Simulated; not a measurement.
System: CsAuBr₃, space group I4/mmm (No. 139).

The given structure:
```yaml
crystal:
  lattice:
    - [-3.82772, 3.82772, 5.63411]
    - [3.82772, -3.82772, 5.63411]
    - [3.82772, 3.82772, -5.63411]
  atoms:
    - { symbol: Cs, position: [0.25000, 0.75000, 0.50000] }
    - { symbol: Cs, position: [0.75000, 0.25000, 0.50000] }
    - { symbol: Au, position: [0.00000, 0.00000, 0.00000] }
    - { symbol: Au, position: [0.50000, 0.50000, 0.00000] }
    - { symbol: Br, position: [0.28386, 0.28386, 0.00000] }
    - { symbol: Br, position: [0.22957, 0.77043, 0.00000] }
    - { symbol: Br, position: [0.71614, 0.71614, 0.00000] }
    - { symbol: Br, position: [0.22957, 0.22957, 0.45913] }
    - { symbol: Br, position: [0.77043, 0.22957, 0.00000] }
    - { symbol: Br, position: [0.77043, 0.77043, 0.54087] }
```

How it was computed, with an electronic-structure code: Born effective charges by linear response at the zone centre, in units of the proton charge, Cartesian axes of the given cell; DFT, PBEsol, plane waves, PAW. Level: PBEsol, no spin polarisation.

```
            setting   value
periodic directions       3
         potentials     PAW
        wave cutoff  420 eV
             k mesh   4×4×4
```

Predict the mean Born effective charge of each atom. The cases: Cs 1; Cs 2; Au 1; Au 2; Br 1; Br 2; Br 3; Br 4; Br 5; Br 6.

The largest in size is that of Au 1, 1.92 e, and the charges add up to 0.00 e. Au 2 is the most anisotropic: its diagonal components run from −2.02 to 1.81 e.

```csv
atom,mean Born effective charge (e),Born charge xx (e),Born charge zz (e)
Cs 1,1.40,1.404,1.405
Cs 2,1.40,1.404,1.405
Au 1,1.92,2.682,0.394
Au 2,-0.74,-2.017,1.808
Br 1,-1.23,-1.149,-1.398
Br 2,-0.38,-0.294,-0.554
Br 3,-1.23,-1.149,-1.398
Br 4,-0.38,-0.294,-0.554
Br 5,-0.38,-0.294,-0.554
Br 6,-0.38,-0.294,-0.554
```

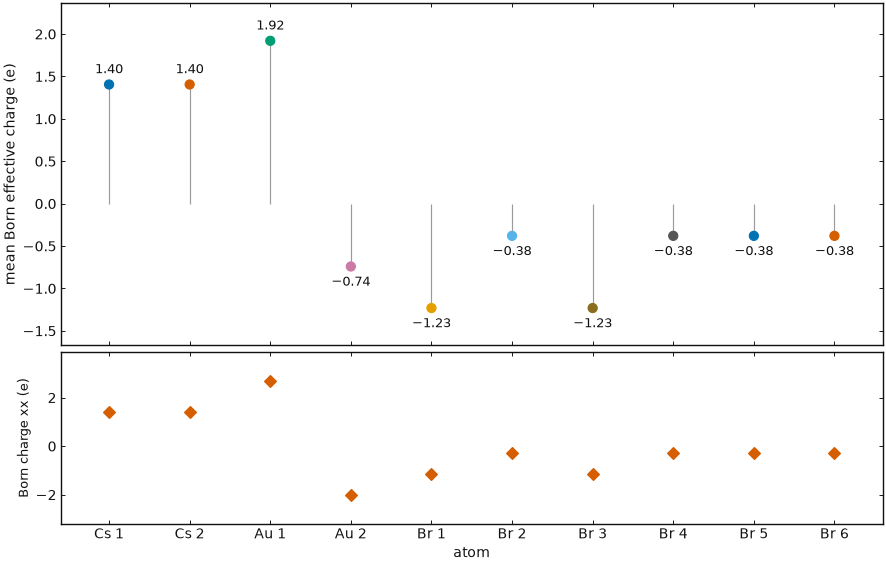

Caveats: response not fully shown to be converged on the k mesh.

Timing: the PBEsol phonon run behind this needed 8.3 min (wall time) on 4 threads of Intel Xeon Platinum 8488C (Sapphire Rapids), with a peak memory of 6.3 GiB. Launch command: `dft run input.yaml --threads 4 --pin off --max-ram 7372MiB --backend cpu --events-out ev --progress --plain --runs-dir out`. The host was shared with other jobs. The program was a development build.
